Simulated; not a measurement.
**Single-point calculation, with input and output: SrLaNiO$_{4}$ (part 1 of 2)**

- system: SrLaNiO$_{4}$ (I4mm, 21 atoms in the cell)
- method: DFT, PBE, plane waves, PAW, Ueff = 3 eV on Ni d, spin-polarised

The structure derives from a Materials Project entry. Some settings of this run were made unusual or wrong on purpose. Figures and captions count atoms from 1; the log counts them from 0 in places.

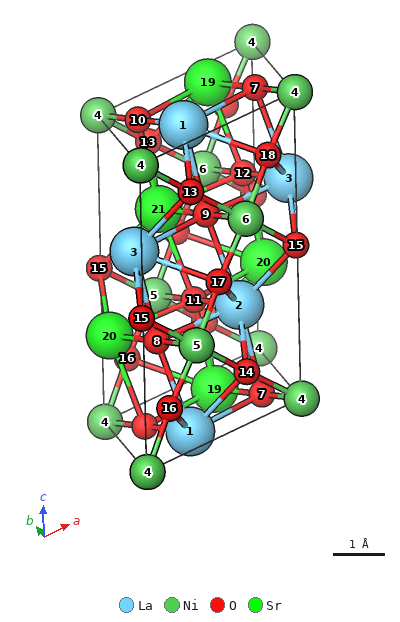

Fig. 1: The structure as given in the input (ball-and-stick view of the cell of the calculation, seen slightly off an axis; atoms are numbered from 1 in the order of the input). An atom can appear more than once, as a periodic image.

**Input**
```yaml
crystal:
  lattice:
    - [2.70312002, 2.70312002, 0.0]
    - [1.35156001, 1.35156001, 4.35972085]
    - [5.40624005, -2.70312002, 0.0]
  atoms:
    - { symbol: La, position: [0.3604551481, 0.2790897037, 1.0] }
    - { symbol: La, position: [0.6937884815, 0.2790897037, 0.3333333333] }
    - { symbol: La, position: [0.0271218148, 0.2790897037, 0.6666666667] }
    - { symbol: Ni, position: [0.0040581385, 0.991883723, 0.0], spin: 1.17 }
    - { symbol: Ni, position: [0.3373914719, 0.991883723, 0.3333333333], spin: 1.17 }
    - { symbol: Ni, position: [0.6707248052, 0.991883723, 0.6666666667], spin: 1.17 }
    - { symbol: O, position: [0.837516784, 0.3249664321, 0.0] }
    - { symbol: O, position: [0.1708501173, 0.3249664321, 0.3333333333] }
    - { symbol: O, position: [0.5041834506, 0.3249664321, 0.6666666667] }
    - { symbol: O, position: [0.170010242, 0.659979516, 0.0] }
    - { symbol: O, position: [0.5033435753, 0.659979516, 0.3333333333] }
    - { symbol: O, position: [0.8366769086, 0.659979516, 0.6666666667] }
    - { symbol: O, position: [0.3273549161, 0.0119568344, 0.8333333333] }
    - { symbol: O, position: [0.6606882495, 0.0119568344, 0.1666666667] }
    - { symbol: O, position: [0.9940215828, 0.0119568344, 0.5] }
    - { symbol: O, position: [0.1606882495, 0.0119568344, 0.1666666667] }
    - { symbol: O, position: [0.4940215828, 0.0119568344, 0.5] }
    - { symbol: O, position: [0.8273549161, 0.0119568344, 0.8333333333] }
    - { symbol: Sr, position: [0.6399145218, 0.7201709564, 0.0] }
    - { symbol: Sr, position: [0.9732478551, 0.7201709564, 0.3333333333] }
    - { symbol: Sr, position: [0.3065811884, 0.7201709564, 0.6666666667] }
basis:
  ecutwfc: 420
  xc_grid: 2
kpoints:
  mp_grid: { grid: [5, 5, 5], shift: [0.0, 0.0, 0.0] }
hamiltonian:
  xc: pbe
  hubbard: { sites: [{ species: Ni, l: d, u_eff: 3.0 }] }
scf:
  occupations: { method: gaussian, width: 0.05 }
  lower_state_search: "off"
  max_iter: 75
output:
  forces: true
  eigenvalues: true
  stress: true
magnetization:
  spin_polarized: true
```

Hardware: 8 threads of Arm Neoverse V1, 24 GiB of memory available, shared host.

Command:
```bash
dft run input.yaml --threads 8 --pin off --max-ram 14336MiB --backend cpu --events-out ev --progress --plain --runs-dir out
```

**Output**
```
La: projections on atomic orbitals take those of the free atom [Kr 4d10] 4f0 5s2 5p6 5d1 6s2, of charge +0.00 (hamiltonian.pseudopotentials.projection_atoms); the dataset's partial waves leave at most 1.9e-5 of an orbital's norm unspanned inside its sphere
Ni: projections on atomic orbitals take those of the free atom [Ne] 3s2 3p6 3d8 4s2, of charge +0.00 (hamiltonian.pseudopotentials.projection_atoms); the dataset's partial waves leave at most 1.6e-6 of an orbital's norm unspanned inside its sphere
O: projections on atomic orbitals take those of the free atom [He] 2s2 2p4, of charge +0.00 (hamiltonian.pseudopotentials.projection_atoms); the dataset's partial waves leave at most 1.9e-8 of an orbital's norm unspanned inside its sphere
Sr: projections on atomic orbitals take those of the free atom [Ar 3d10] 4s2 4p6 5s2, of charge +0.00 (hamiltonian.pseudopotentials.projection_atoms); the dataset's partial waves leave at most 2.8e-6 of an orbital's norm unspanned inside its sphere
Engine: dft, aarch64-unknown-linux-gnu
Pseudopotentials: kind: paw
Pseudopotential: La, paw, valence charge 11, recommended cutoff 420 eV (normal), La.paw
Pseudopotential: Ni, paw, valence charge 18, recommended cutoff 420 eV (normal), Ni.paw
Pseudopotential: O, paw, valence charge 6, recommended cutoff 420 eV (normal), O.paw
Pseudopotential: Sr, paw, valence charge 10, recommended cutoff 420 eV (normal), Sr.paw
Functional definition: PBE
  parameter kappa = 0.804
  parameter beta = 0.06672455060314922
  exchange = pbe_x(kappa = kappa, mu = beta*pi^2/3)
  correlation = pbe_c(beta = beta)
Crystal: 21 atoms, lattice volume = 95.568 Å³
Basis set: ecut = 420 eV, 1859 PW (Γ), exchange–correlation on 54×64×90 points (8 copies of the dense FFT grid, shifted against one another)
Bands: 118, of which v1, the nominal top of the filled ones, is band 95 counted from 1 (94 counted from 0)
Symmetry: 12 space group operations
Space group: I4mm (ITA 107), of the structure as read, at distance tolerance 4.6e-5 Å
Magnetic group: BNS 107.227 (UNI 887), of the structure as read, at distance tolerance 4.6e-5 Å
k-points: 27 of 125 (time reversal used)
Non-local potential: La, projectors of the file, l = 0: 3, l = 1: 2, l = 2: 2, l = 3: 3
Non-local potential: Ni, projectors of the file, l = 0: 3, l = 1: 2, l = 2: 3, l = 3: 1
Non-local potential: O, projectors of the file, l = 0: 2, l = 1: 2, l = 2: 1
Non-local potential: Sr, projectors of the file, l = 0: 3, l = 1: 2, l = 2: 2
PAW form: soft (Blöchl's): semilocal exchange-correlation on the pseudo side does not see the compensation charge
PAW one-centre angular grid: La, 590 points (default); XC on 64 Gauss nodes
PAW one-centre angular grid: Ni, 590 points (default); XC on 64 Gauss nodes
PAW one-centre angular grid: O, 110 points (default); XC on 64 Gauss nodes
PAW one-centre angular grid: Sr, 110 points (default); XC on 64 Gauss nodes
Initial density: superposition of atomic densities (chi_scale 0.1, normalization cell, long waves kept (reshape's long-wave potential 0.00 eV rms))
Starting moments: Σ|m| = 3.51 μB on 3 of 21 sites
Initial wavefunctions: pseudopotential atomic-orbital guess
Functional: x = pbe(κ = 0.804, μ = 0.2195149727645171), c = pbe(β = 0.06672455060314922)
SCF iter   1: F=—  HF=-53409.051551 eV  |F-HF|=—  |Δ(HF+E_count)|=         —  Δρ=1.41e-1 (↑1.41e-1 ↓1.32e-1)  dr2=3.02e1  dr2_m=3.44e0  M=1.163 μB ∫|m|=1.249 μB  β_m=0.30  ethr=3.10e-3  ⟨swp⟩=9.1  Hψ=34701  notcnv=0  defer=20
preconditioner: auto → Kerker (q_TF=auto, 3.057 Å⁻¹)  [metal: Δε(μ)=0.010 eV  Ē_g=20.380 eV  σ=0.050 eV  W_gap=0.12  n_scr=40 (ndim 8)  ℏωp=48.8 eV  f_vac=0.000  D(μ)=5.94/eV (n_scr^D=64)]
spin=Collinear: Kerker preconditioning applied to the charge; magnetization (m = ρ↑ − ρ↓) channel mixes plain (no charge-response kernel on spin).
SCF iter   2: F=—  HF=-53402.011973 eV  |F-HF|=—  |Δ(HF+E_count)|=    7.04e0  Δρ=9.29e-2 (↑9.28e-2 ↓9.29e-2)  dr2=1.28e1  dr2_m=2.36e0  M=0.926 μB ∫|m|=0.995 μB  β_m=0.30  ethr=3.10e-3  ⟨swp⟩=3.1  Hψ=11639  notcnv=0  defer=932
SCF iter   3: F=—  HF=-53397.653396 eV  |F-HF|=—  |Δ(HF+E_count)|=    4.36e0  Δρ=5.59e-2 (↑4.03e-2 ↓5.59e-2)  dr2=1.21e0  dr2_m=1.68e0  M=0.644 μB ∫|m|=0.706 μB  β_m=0.30  ethr=3.10e-3  ⟨swp⟩=4.1  Hψ=14133  notcnv=0  defer=932
SCF iter   4: F=—  HF=-53397.996375 eV  |F-HF|=—  |Δ(HF+E_count)|=   3.43e-1  Δρ=4.23e-2 (↑2.68e-2 ↓4.23e-2)  dr2=2.39e-1  dr2_m=1.01e0  M=0.587 μB ∫|m|=0.622 μB  β_m=0.30  ethr=6.42e-4  ⟨swp⟩=3.5  Hψ=11594  notcnv=0  defer=932
SCF iter   5: F=—  HF=-53398.106508 eV  |F-HF|=—  |Δ(HF+E_count)|=   1.10e-1  Δρ=3.02e-2 (↑2.30e-2 ↓3.02e-2)  dr2=7.77e-2  dr2_m=6.06e-1  M=0.524 μB ∫|m|=0.551 μB  β_m=0.30  ethr=1.27e-4  ⟨swp⟩=2.9  Hψ=10115  notcnv=0  defer=932
SCF iter   6: F=—  HF=-53398.152401 eV  |F-HF|=—  |Δ(HF+E_count)|=   4.59e-2  Δρ=2.16e-2 (↑1.97e-2 ↓2.16e-2)  dr2=8.87e-3  dr2_m=3.71e-1  M=0.464 μB ∫|m|=0.484 μB  β_m=0.30  ethr=4.11e-5  ⟨swp⟩=3.2  Hψ=9785  notcnv=0  defer=932
SCF iter   7: F=—  HF=-53398.194594 eV  |F-HF|=—  |Δ(HF+E_count)|=   4.22e-2  Δρ=1.68e-2 (↑1.68e-2 ↓1.57e-2)  dr2=2.38e-3  dr2_m=2.30e-1  M=0.410 μB ∫|m|=0.425 μB  β_m=0.30  ethr=4.69e-6  ⟨swp⟩=2.9  Hψ=12308  notcnv=0  defer=932
Mixer restart at iter 7: flushing history
spin-set hold released at iteration 7 (site moments contracting): the magnetisation degrees of freedom join the quasi-Newton model from the next iteration; the mixer history was flushed
SCF iter   8: F=—  HF=-53398.223153 eV  |F-HF|=—  |Δ(HF+E_count)|=   2.86e-2  Δρ=1.35e-2 (↑1.35e-2 ↓1.23e-2)  dr2=2.14e-3  dr2_m=1.45e-1  M=0.360 μB ∫|m|=0.372 μB  β_m=0.57  ethr=1.26e-6  ⟨swp⟩=2.5  Hψ=10642  notcnv=0  defer=932
SCF iter   9: F=—  HF=-53398.266920 eV  |F-HF|=—  |Δ(HF+E_count)|=   4.38e-2  Δρ=2.82e-3 (↑2.49e-3 ↓2.82e-3)  dr2=2.80e-4  dr2_m=6.11e-3  M=0.130 μB ∫|m|=0.133 μB  β_m=0.82  ethr=1.13e-6  ⟨swp⟩=3.6  Hψ=15514  notcnv=0  defer=932
SCF iter  10: F=—  HF=-53398.269623 eV  |F-HF|=—  |Δ(HF+E_count)|=   2.70e-3  Δρ=1.09e-3 (↑1.09e-3 ↓5.50e-4)  dr2=1.27e-3  dr2_m=2.38e-4  M=0.036 μB ∫|m|=0.037 μB  β_m=0.80  ethr=1.48e-7  ⟨swp⟩=3.4  Hψ=15888  notcnv=0  defer=930
SCF iter  11: F=—  HF=-53398.269849 eV  |F-HF|=—  |Δ(HF+E_count)|=   2.26e-4  Δρ=1.19e-3 (↑9.30e-4 ↓1.19e-3)  dr2=2.39e-3  dr2_m=5.98e-5  M=0.020 μB ∫|m|=0.020 μB  β_m=0.66  ethr=1.48e-7  ⟨swp⟩=3.9  Hψ=15296  notcnv=0  defer=930
SCF iter  12: F=—  HF=-53398.269580 eV  |F-HF|=—  |Δ(HF+E_count)|=   2.70e-4  Δρ=4.52e-4 (↑3.64e-4 ↓4.52e-4)  dr2=3.93e-4  dr2_m=1.00e-5  M=0.007 μB ∫|m|=0.008 μB  β_m=0.79  ethr=1.48e-7  ⟨swp⟩=2.8  Hψ=11627  notcnv=0  defer=930
SCF iter  13: F=—  HF=-53398.269524 eV  |F-HF|=—  |Δ(HF+E_count)|=   5.51e-5  Δρ=5.23e-5 (↑2.87e-5 ↓5.23e-5)  dr2=2.71e-6  dr2_m=6.88e-7  M=0.002 μB ∫|m|=0.002 μB  β_m=0.77  ethr=1.48e-7  ⟨swp⟩=2.0  Hψ=8563  notcnv=0  defer=930
SCF iter  14: F=—  HF=-53398.269539 eV  |F-HF|=—  |Δ(HF+E_count)|=   1.42e-5  Δρ=3.11e-5 (↑3.11e-5 ↓2.75e-5)  dr2=1.35e-6  dr2_m=1.32e-7  M=0.001 μB ∫|m|=0.001 μB  β_m=0.88  ethr=1.44e-9  ⟨swp⟩=3.1  Hψ=15930  notcnv=0  defer=930
iter 15 did not close the SCF: its close was put off for a magnetic moment that had not settled (scf_convergence_deferred on its scf_iter line)
SCF iter  15: F=-53398.269539 eV  HF=-53398.269539 eV  |F-HF|=2.82e-8  |Δ(HF+E_count)|=   4.85e-8  Δρ=6.69e-6 (↑6.69e-6 ↓5.84e-6)  dr2=4.27e-8  dr2_m=1.31e-8  M=0.000 μB ∫|m|=0.000 μB  β_m=0.88  ethr=5.29e-11  ⟨swp⟩=15.5  Hψ=49801  notcnv=0
iter 16 did not close the SCF: its close was put off for a magnetic moment that had not settled (scf_convergence_deferred on its scf_iter line)
SCF iter  16: F=-53398.269539 eV  HF=-53398.269539 eV  |F-HF|=3.30e-9  |Δ(HF+E_count)|=   6.59e-9  Δρ=1.47e-6 (↑1.47e-6 ↓1.18e-6)  dr2=3.95e-9  dr2_m=7.63e-10  M=0.000 μB ∫|m|=0.000 μB  β_m=0.84  ethr=2.26e-11  ⟨swp⟩=3.8  Hψ=28471  notcnv=0
SCF iter  17: F=-53398.269539 eV  HF=-53398.269539 eV  |F-HF|=5.09e-10  |Δ(HF+E_count)|=  2.04e-10  Δρ=5.37e-7 (↑5.37e-7 ↓3.04e-7)  dr2=6.01e-10  dr2_m=7.12e-11  M=0.000 μB ∫|m|=0.000 μB  ethr=2.09e-12  ⟨swp⟩=2.1  Hψ=18111  notcnv=0
WARN: the starting moments were not kept: the SCF closed with an absolute magnetisation of 1.0e-5 μB, where they sum to 3.51 μB in size (3 sites). That is at most 0.1 of that sum. Measured as dr2_m measures the in/out step, that magnetisation stands 1.2e-11 eV from none, at or under the dr2_threshold of 1.0e-7 eV: it is no larger than a step whose dr2_m would equal this threshold. The system may hold no moment; this SCF shows only that its start led to no more than that. To try another start: raise the starting moments (crystal.atoms[].spin, magnetization.per_species, magnetization.initial_magnetization, or on a non-collinear deck that types none of these the spinor_matrix: blocks that start its atoms; where the total moment is fixed, keep their sum and leave initial_magnetization as it is; typed ones take the place of any that the run laid by itself, positive ones on a crystal's lanthanoids without a Hubbard term where scf.initial_density.shell_occupations: [] is typed) or, if the notice of its spin-set hold's release reads "site moments contracting" or "site moments show no strong build", lengthen the hold (scf.mixing.spin_hold: { on: { confirm: 4 } }). Each may lead to a state that holds a moment. A second SCF, from the converged charge density, with the starting moments and any scf.initial_density.shell_occupations laid on it anew, would have followed, and was not run: the deck does not ask for one (magnetization.retry_lost_moments is false, the default). To let it run, set magnetization.retry_lost_moments: true and run the deck again, where that key's refused combinations let it; where memory then withholds it, that run's warning says so.
SCF 1 converged in 17 iterations: F = -53398.269539 eV  dr2 = 6.01e-10
  greatest PAW one-centre occupation: 1.189 electrons in one spin orbital (limit 2), on the Ni atom at site 5 (counted from 0), in its partial waves of l = 2
```

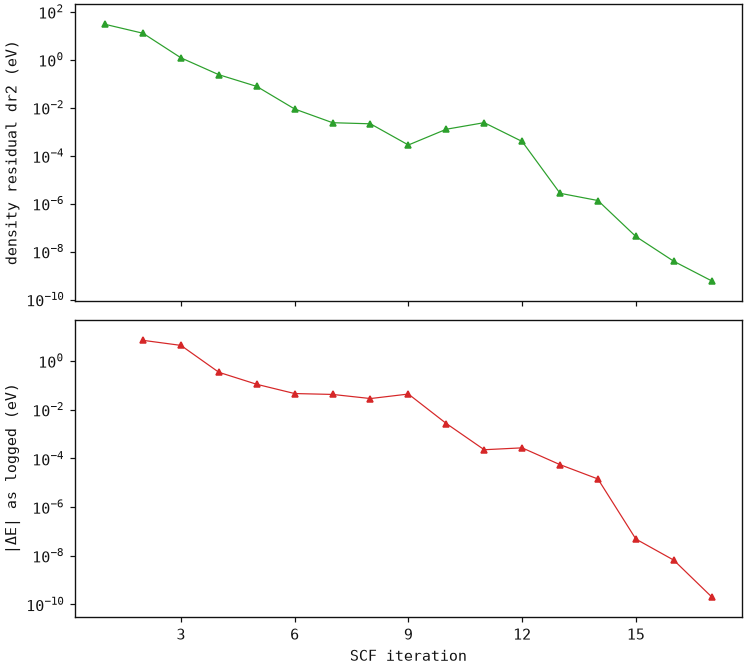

Fig. 2: Convergence of the self-consistent field: density residual dr2 and size of the energy change against the SCF iteration. The residual comes down, with one marked jump up, by a factor of about 5, at step 10.

```
SCF converged after 17 iterations
Magnetization: 0.0000 μB (94.5000 up, 94.5000 down)
Absolute magnetization: 0.0000 μB (∫|ρ↑−ρ↓|, with the PAW one-centre terms)
Spin contamination: 0.0000 ħ² per cell (⟨S²⟩ above its minimum at these occupations)
```

The run behind this (21 atoms in its input) took 35 s of wall time on 8 threads of Arm Neoverse V1. The machine was shared with other jobs. The program was a development build.
